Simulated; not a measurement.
# LiPb: 7 runs along one coordinate

System: LiPb (2 atoms in the cell).
Method: DFT r2SCAN, scalar-relativistic, plane waves, PAW, no spin polarisation.

The 7 runs differ only in the geometry, by a shift of atoms along one path in a fixed cell. The shift s is measured from run 4: Pb2 moves along the Cartesian direction (0.00, −0.94, −0.34). The structure derives from an entry of the Crystallography Open Database.

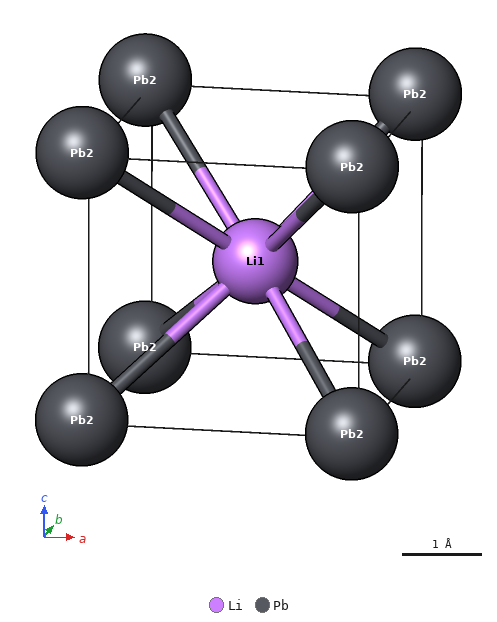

Figure 1. The structure of run 4 (ball-and-stick view of the cell of the calculation, seen slightly off an axis; atoms are numbered from 1 in the order of the input). An atom can appear more than once, as a periodic image.

## Input of run 4
```yaml
crystal:
  lattice:
    - [2.4935002839, 1.4396230601, 2.06267]
    - [-2.4935002839, 1.4396230601, 2.06267]
    - [0.0, -2.8792461203, 2.06267]
  atoms:
    - { symbol: Li, position: [0.5, 0.5, 0.5] }
    - { symbol: Pb, position: [-0.0204356316, -0.0204356316, 0.0204356316] }
basis:
  ecutwfc: 500
kpoints:
  mp_grid: { grid: [12, 12, 12] }
hamiltonian:
  xc: r2scan
scf:
  occupations: { method: gaussian, width: 0.15 }
output:
  forces: true
  stress: true
  eigenvalues: true
```

Command:
```bash
dft run input.yaml --threads 1 --pin off --max-ram 2560MiB --backend cpu --events-out ev --progress --plain --runs-dir out
```

Run 2 differs from it as follows:
```diff
-    - { symbol: Pb, position: [-0.0204356316, -0.0204356316, 0.0204356316] }
+    - { symbol: Pb, position: [0.0408712632, 0.0408712632, -0.0408712632] }
```

## Results, with one run withheld

| run | shift s of Pb2 (Å) | free energy per atom, from the lowest run given (meV) | pressure (GPa) | force along the path (eV/Å) |
| --- | --- | --- | --- | --- |
| 1 | −0.6250 | 111.33 | 1.78 | 1.050 |
| 2 | −0.3750 | ? | ? | ? |
| 3 | −0.0625 | 0.00 | 0.13 | −0.097 |
| 4 | 0.0000 | 4.55 | 0.20 | −0.196 |
| 5 | 0.0625 | 12.29 | 0.32 | −0.301 |
| 6 | 0.1875 | 38.41 | 0.72 | −0.544 |
| 7 | 0.2500 | 57.60 | 1.01 | −0.688 |

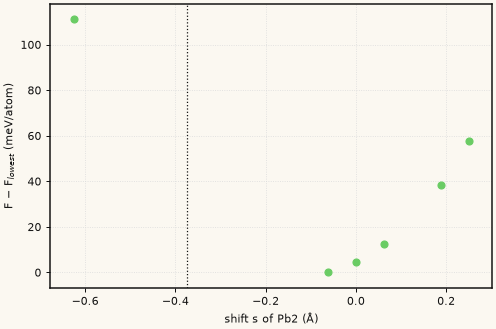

Figure 2. Free energy per atom of the runs given; the dotted line marks run 2.

What should run 2 give?

A cubic polynomial in the coordinate, fitted to the 6 runs given, misses them by at most 0.25 meV per atom. With x = s + 0.0312, it reads F = 1.8315 + 67.979 x + 450.02 x² + 42.091 x³ (meV per atom). At run 2 it gives 29.94 meV per atom, and the run itself gives 23.46. The slope of the fit gives a force −dF/ds of 0.453 eV/Å along the path (summed over the atoms that move), and the printed forces give 0.416 eV/Å. The fit has its minimum at s = −0.1075 Å. The fit misses that run by 6.48 meV per atom.

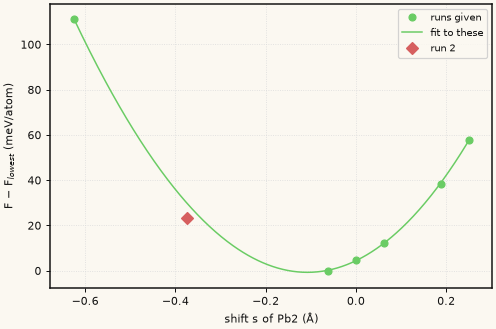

Figure 3. The fit and the withheld run.

## Output, shortened to warnings, some set-up lines, iterations and results (run 2)
```
Basis set: ecut = 500 eV, 1153 PW (Γ), exchange–correlation on 108×108×108 points (64 copies of the dense FFT grid, shifted against one another)
Symmetry: 2 space group operations
k-points: 476 of 1728 (time reversal used)
Initial density: superposition of atomic densities (neutral atoms: chi_scale 0, normalization atom), corrected by the library's trained network
[...]
SCF iter   1: F=—  HF=-12126.551415 eV  |F-HF|=—  |Δ(HF+E_count)|=         —  Δρ=6.17e-3  dr2=1.31e-2  dr2_τ=3.18e-3  ethr=1.77e-3  ⟨swp⟩=5.8  Hψ=36538  notcnv=0
SCF iter   2: F=—  HF=-12126.570148 eV  |F-HF|=—  |Δ(HF+E_count)|=   1.87e-2  Δρ=3.22e-3  dr2=4.93e-3  dr2_τ=7.63e-5  ethr=7.69e-5  ⟨swp⟩=2.0  Hψ=16012  notcnv=0  defer=163
SCF iter   3: F=—  HF=-12126.570626 eV  |F-HF|=—  |Δ(HF+E_count)|=   4.78e-4  Δρ=3.92e-4  dr2=6.77e-5  dr2_τ=1.03e-5  ethr=2.90e-5  ⟨swp⟩=2.1  Hψ=9294  notcnv=0  defer=163
SCF iter   4: F=—  HF=-12126.570692 eV  |F-HF|=—  |Δ(HF+E_count)|=   6.59e-5  Δρ=1.22e-4  dr2=9.44e-6  dr2_τ=2.30e-7  ethr=3.98e-7  ⟨swp⟩=2.9  Hψ=10141  notcnv=0  defer=163
SCF iter   5: F=—  HF=-12126.570704 eV  |F-HF|=—  |Δ(HF+E_count)|=   1.20e-5  Δρ=3.70e-5  dr2=8.59e-7  dr2_τ=4.40e-8  ethr=5.55e-8  ⟨swp⟩=3.0  Hψ=10240  notcnv=0  defer=163
SCF iter   6: F=-12126.570705 eV  HF=-12126.570705 eV  |F-HF|=2.65e-7  |Δ(HF+E_count)|=   7.88e-7  Δρ=1.32e-5  dr2=9.62e-8  dr2_τ=3.47e-9  ethr=5.88e-10  ⟨swp⟩=8.2  Hψ=32378  …
SCF 1 converged in 6 iterations: F = -12126.570705 eV  dr2 = 9.62e-8
SCF converged after 6 iterations
Free energy (F): -12126.570705 eV
Harris-Foulkes:  -12126.570705 eV  (|F-HF|=2.65e-7)
Internal energy: -12126.561870 eV  (E = F + TS)
E sigma→0 (E₀):  -12126.566288 eV
Entropy (-TS):   -0.008835 eV (-4.418 meV/atom)
Fermi energy:    8.202944 eV
--- Per-component energies (eV) ---
  E_band       = -155.174167
  E_kinetic    = 311.775308
  E_local      = -1253.234480  (includes V_loc(G=0)·N_el)
  E_nonlocal   = 316.969973
  E_hartree    = 490.146777
  E_xc         = -218.014162
  E_vxc        = -159.915558  (∫ρ·V_xc dr)
  E_paw        = -10457.652336  (= ΣΔE_a)
  E_vpaw       = -363.004146  (= ΣTr[D̂ρ^β])
  E_aug_tail   = -0.000083  (compensation charges beyond the density's cutoff)
  E_vtau       = 11.945597  (kinetic-family band-sum trace: ∫τ·v_τ [+ j·A + Jᵃ·Aᵃ] dr)
  E_ewald      = -1317.518370
  E_core_change = 0.965502  (= ΣΔE_core)
  E_smearing   = -0.008835  (= −TS)
  E_closure    = -0.000000  (closes the sum)
  Σ components = -12126.570705   (vs F -12126.570705, Δ=0.00e0)
--- Forces (eV/Å), atoms counted from 1 ---
  atom   1  Li     0.00000000     0.39588151     0.12757879
  atom   2  Pb     0.00000000    -0.39609234    -0.12764426
  max |Σ_I F_I| component: 2.11e-4 eV/Å
--- Stress (GPa, compression-positive) ---
        0.226539       0.000000       0.000000
        0.000000       1.363156       0.419667
        0.000000       0.419667      -0.113934
  P = ⅓ Tr σ = 0.4919 GPa (4.919 kbar)
```

Notes: Spin–orbit coupling is left out, which matters for Pb.

Time and hardware: 7 timed runs behind this (r2SCAN single point; inputs of 2 atoms) took 69 to 74 s of wall time each (median 72 s), on one thread of Arm Neoverse V1. The hosts were shared with other jobs. The program was a development build.
